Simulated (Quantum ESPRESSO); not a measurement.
# Geometry relaxation of H (part 1 of 2)

The run: geometry relaxation of H (2 atoms in the cell). Method and program: Kohn-Sham DFT of a periodic cell, RPBE, PseudoDojo 0.4.1 SR LDA standard, no spin polarisation (Quantum ESPRESSO 7.5).

The structure derives from a Materials Project entry.

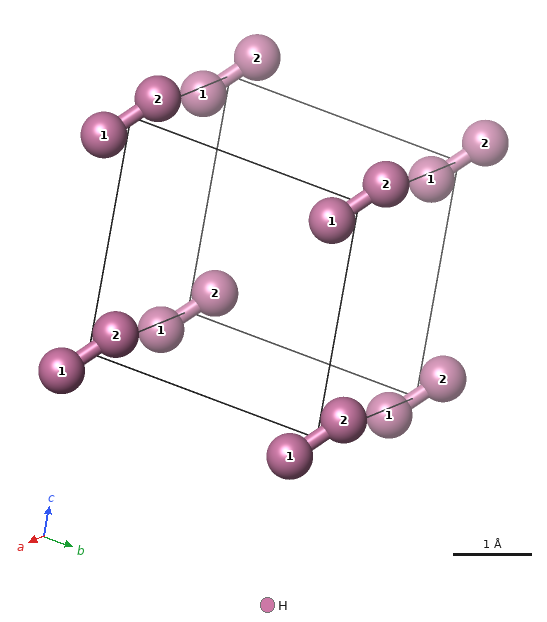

The structure as given in the input (ball-and-stick view of the reduced cell, seen slightly off an axis; atoms are numbered from 1 in the order of the input). An atom can appear more than once, as a periodic image. Near neighbours in the periodic cell (some may lie outside the picture): H has 1 H at 0.85 Å.

**The input**
```
&CONTROL
  calculation = 'relax'
  prefix = 'pwscf'
  outdir = './tmp'
  pseudo_dir = './pseudo'
  tprnfor = .true.
  disk_io = 'low'
  nstep = 40
  forc_conv_thr = 0.0004
  etot_conv_thr = 1d-05
/
&SYSTEM
  ibrav = 0
  nat = 2
  ntyp = 1
  ecutwfc = 85
  nbnd = 6
  input_dft = 'rpbe'
  occupations = 'smearing'
  smearing = 'fd'
  degauss = 0.01469973
/
&ELECTRONS
  conv_thr = 1d-12
  electron_maxstep = 120
  mixing_beta = 0.5
  startingwfc = 'atomic'
/
&IONS
  ion_dynamics = 'bfgs'
/
ATOMIC_SPECIES
H      1.0080 H.upf
CELL_PARAMETERS angstrom
  -1.6915344700    1.6915344700    2.0584739900
   1.6915344700   -1.6915344700    2.0584739900
   1.6915344700    1.6915344700   -2.0584739900
ATOMIC_POSITIONS crystal
H      0.8949459700    0.8814945800    0.9798992200
H      0.1050540300    0.1185054200    0.0201007800
K_POINTS automatic
8 8 9 0 0 0
```

Hardware: 1 thread of Intel Xeon @ 2.90GHz (Ice Lake), 16 GiB of memory available, shared host.

Command:
```bash
OMP_NUM_THREADS=1 pw.x -in pw.in > pw.out
```

**Log**
```
This program is part of the open-source Quantum ESPRESSO suite
     for quantum simulation of materials; please cite
         "P. Giannozzi et al., J. Phys.:Condens. Matter 21 395502 (2009);
         "P. Giannozzi et al., J. Phys.:Condens. Matter 29 465901 (2017);
         "P. Giannozzi et al., J. Chem. Phys. 152 154105 (2020);
          URL
     in publications or presentations arising from this work. More details at

     IMPORTANT: XC functional enforced from input :
     Exchange-correlation= RPBE
                           (   1   4  44   4   0   0   0)
     Any further DFT definition will be discarded
     Please, verify this is what you really want

     Message from routine setup:
     using ibrav=0 with symmetry is DISCOURAGED, use correct ibrav instead

     G-vector sticks info
     --------------------
     sticks:   dense  smooth     PW     G-vecs:    dense   smooth      PW
     Sum         953     953    299                16871    16871    3077

     Using Slab Decomposition

     bravais-lattice index     =            0
     lattice parameter (alat)  =       5.9638  a.u.
     unit-cell volume          =     158.9878 (a.u.)^3
     number of atoms/cell      =            2
     number of atomic types    =            1
     number of electrons       =         2.00
     number of Kohn-Sham states=            6
     kinetic-energy cutoff     =      85.0000  Ry
     charge density cutoff     =     340.0000  Ry
     scf convergence threshold =      1.0E-12
     mixing beta               =       0.5000
     number of iterations used =            8  plain     mixing
     energy convergence thresh.=      1.0E-05
     force convergence thresh. =      4.0E-04
     Exchange-correlation= RPBE
                           (   1   4  44   4   0   0   0)
     nstep                     =           40

     celldm(1)=   5.963843  celldm(2)=   0.000000  celldm(3)=   0.000000
     celldm(4)=   0.000000  celldm(5)=   0.000000  celldm(6)=   0.000000

     crystal axes: (cart. coord. in units of alat)
               a(1) = (  -0.535986   0.535986   0.652256 )
               a(2) = (   0.535986  -0.535986   0.652256 )
               a(3) = (   0.535986   0.535986  -0.652256 )

     reciprocal axes: (cart. coord. in units 2 pi/alat)
               b(1) = ( -0.000000  0.932860  0.766570 )
               b(2) = (  0.932860 -0.000000  0.766570 )
               b(3) = (  0.932860  0.932860  0.000000 )

     PseudoPot. # 1 for H  read from file:
     H.upf
     Pseudo is Norm-conserving, Zval =  1.0
     Generated using ONCVPSP code by D. R. Hamann
     Using radial grid of 1180 points,  3 beta functions with:
                l(1) =   0
                l(2) =   0
                l(3) =   1

     atomic species   valence    mass     pseudopotential
     H                 1.00     1.00800     H ( 1.00)

      2 Sym. Ops., with inversion, found

   Cartesian axes

     site n.     atom                  positions (alat units)
         1        H      tau(   1) = (   0.5180026   0.5324221   0.5195488  )
         2        H      tau(   2) = (   0.0179835   0.0035640   0.1327071  )

     number of k points=  1069  Fermi-Dirac smearing, width (Ry)=  0.0147

     Number of k-points >= 100: set verbosity='high' to print them.

     Dense  grid:    16871 G-vectors     FFT dimensions: (  36,  36,  36)

     Initial potential from superposition of free atoms

     starting charge       2.0000, renormalised to       2.0000
     Starting wfcs are    2 atomic +    4 random wfcs

     Self-consistent Calculation

     iteration #  1     ecut=    85.00 Ry     beta= 0.50
     Davidson diagonalization with overlap
     ethr =  1.00E-02,  avg # of iterations =  6.2

     total energy              =      -2.34817608 Ry
     estimated scf accuracy    <       0.09685960 Ry

     iteration #  2     ecut=    85.00 Ry     beta= 0.50
     Davidson diagonalization with overlap
     ethr =  4.84E-03,  avg # of iterations =  1.0

     total energy              =      -2.34341702 Ry
     estimated scf accuracy    <       0.01519165 Ry

     iteration #  3     ecut=    85.00 Ry     beta= 0.50
     Davidson diagonalization with overlap
     ethr =  7.60E-04,  avg # of iterations =  1.0

     total energy              =      -2.34479122 Ry
     estimated scf accuracy    <       0.00003376 Ry

     iteration #  4     ecut=    85.00 Ry     beta= 0.50
     Davidson diagonalization with overlap
     c_bands:  1 eigenvalues not converged
     c_bands:  1 eigenvalues not converged
     ethr =  1.69E-06,  avg # of iterations =  4.5

     total energy              =      -2.34478787 Ry
     estimated scf accuracy    <       0.00003765 Ry

     iteration #  5     ecut=    85.00 Ry     beta= 0.50
     Davidson diagonalization with overlap
     ethr =  1.69E-06,  avg # of iterations =  1.0

     total energy              =      -2.34479098 Ry
     estimated scf accuracy    <       0.00000024 Ry

     iteration #  6     ecut=    85.00 Ry     beta= 0.50
     Davidson diagonalization with overlap
     ethr =  1.18E-08,  avg # of iterations =  1.7

     total energy              =      -2.34479103 Ry
     estimated scf accuracy    <       0.00000002 Ry

     iteration #  7     ecut=    85.00 Ry     beta= 0.50
     Davidson diagonalization with overlap
     ethr =  8.14E-10,  avg # of iterations =  1.1

     total energy              =      -2.34479103 Ry
     estimated scf accuracy    <          1.2E-10 Ry

     iteration #  8     ecut=    85.00 Ry     beta= 0.50
     Davidson diagonalization with overlap
     ethr =  5.99E-12,  avg # of iterations =  2.0

     total energy              =      -2.34479103 Ry
     estimated scf accuracy    <          1.9E-11 Ry

     iteration #  9     ecut=    85.00 Ry     beta= 0.50
     Davidson diagonalization with overlap
     ethr =  9.28E-13,  avg # of iterations =  2.0

     End of self-consistent calculation

     Number of k-points >= 100: set verbosity='high' to print the bands.

     the Fermi energy is    -3.2123 ev

!    total energy              =      -2.34479103 Ry
     estimated scf accuracy    <          1.9E-13 Ry
     smearing contrib. (-TS)   =      -0.00000000 Ry
     internal energy E=F+TS    =      -2.34479103 Ry

     The total energy is F=E-TS. E is the sum of the following terms:
     one-electron contribution =      -0.84947855 Ry
     hartree contribution      =       0.67937741 Ry
     xc contribution           =      -1.35861928 Ry
     ewald contribution        =      -0.81607060 Ry

     convergence has been achieved in   9 iterations

     Forces acting on atoms (cartesian axes, Ry/au):

     atom    1 type  1   force =     0.01428636    0.00283374    0.10338932
     atom    2 type  1   force =    -0.01428636   -0.00283374   -0.10338932

     Total force =     0.147658     Total SCF correction =     0.000000

     BFGS Geometry Optimization
     Energy error            =      2.2E-02 Ry
     Gradient error          =      1.0E-01 Ry/Bohr

     number of scf cycles    =   1
     number of bfgs steps    =   0

     energy             new  =      -2.3447910279 Ry

     new trust radius        =       0.1044101597 bohr
     new conv_thr            =            1.0E-12 Ry

ATOMIC_POSITIONS (crystal)
H                0.9086785011        0.8970185208        0.9825771332
H                0.0913214989        0.1029814792        0.0174228668

     NEW-OLD atomic charge density approx. for the potential

     Self-consistent Calculation

     iteration #  1     ecut=    85.00 Ry     beta= 0.50
     Davidson diagonalization with overlap
     ethr =  1.00E-06,  avg # of iterations =  5.7

     total energy              =      -2.35597111 Ry
     estimated scf accuracy    <       0.00310949 Ry

     iteration #  2     ecut=    85.00 Ry     beta= 0.50
     Davidson diagonalization with overlap
     ethr =  1.55E-04,  avg # of iterations =  1.0

     total energy              =      -2.35594501 Ry
     estimated scf accuracy    <       0.00043095 Ry

     iteration #  3     ecut=    85.00 Ry     beta= 0.50
     Davidson diagonalization with overlap
     ethr =  2.15E-05,  avg # of iterations =  1.0

     total energy              =      -2.35598593 Ry
     estimated scf accuracy    <       0.00000325 Ry

     iteration #  4     ecut=    85.00 Ry     beta= 0.50
     Davidson diagonalization with overlap
     ethr =  1.63E-07,  avg # of iterations =  1.1

     total energy              =      -2.35598623 Ry
     estimated scf accuracy    <       0.00000009 Ry

     iteration #  5     ecut=    85.00 Ry     beta= 0.50
     Davidson diagonalization with overlap
     ethr =  4.35E-09,  avg # of iterations =  1.6

     total energy              =      -2.35598624 Ry
     estimated scf accuracy    <       0.00000006 Ry

     iteration #  6     ecut=    85.00 Ry     beta= 0.50
     Davidson diagonalization with overlap
     ethr =  2.83E-09,  avg # of iterations =  1.0

     total energy              =      -2.35598624 Ry
     estimated scf accuracy    <          3.1E-12 Ry

     iteration #  7     ecut=    85.00 Ry     beta= 0.50
     Davidson diagonalization with overlap
     ethr =  1.54E-13,  avg # of iterations =  2.5

     End of self-consistent calculation

     Number of k-points >= 100: set verbosity='high' to print the bands.

     the Fermi energy is    -3.8119 ev

!    total energy              =      -2.35598624 Ry
     estimated scf accuracy    <          9.9E-13 Ry
     smearing contrib. (-TS)   =      -0.00000000 Ry
     internal energy E=F+TS    =      -2.35598624 Ry

     The total energy is F=E-TS. E is the sum of the following terms:
     one-electron contribution =      -1.08300566 Ry
     hartree contribution      =       0.79351098 Ry
     xc contribution           =      -1.42330454 Ry
     ewald contribution        =      -0.64318703 Ry

     convergence has been achieved in   7 iterations

     Forces acting on atoms (cartesian axes, Ry/au):

     atom    1 type  1   force =    -0.00122025   -0.00024018   -0.01070472
     atom    2 type  1   force =     0.00122025    0.00024018    0.01070472

     Total force =     0.015241     Total SCF correction =     0.000000
     Energy error            =      1.1E-02 Ry
     Gradient error          =      1.1E-02 Ry/Bohr

     number of scf cycles    =   2
     number of bfgs steps    =   1

     energy             old  =      -2.3447910279 Ry
     energy             new  =      -2.3559862443 Ry

     CASE: energy            _new < energy            _old

     new trust radius        =       0.0097681957 bohr
     new conv_thr            =            2.7E-13 Ry

ATOMIC_POSITIONS (crystal)
H                0.9073972694        0.8955983351        0.9823700739
H                0.0926027306        0.1044016649        0.0176299261

     NEW-OLD atomic charge density approx. for the potential

     Self-consistent Calculation

     iteration #  1     ecut=    85.00 Ry     beta= 0.50
     Davidson diagonalization with overlap
     ethr =  1.00E-06,  avg # of iterations =  2.2
```

Run time: the RPBE relaxation behind this (2 atoms in its input) took 5.1 min of wall time on one thread of Intel Xeon Platinum 8375C (Ice Lake). The machine was shared, so the time is rough.
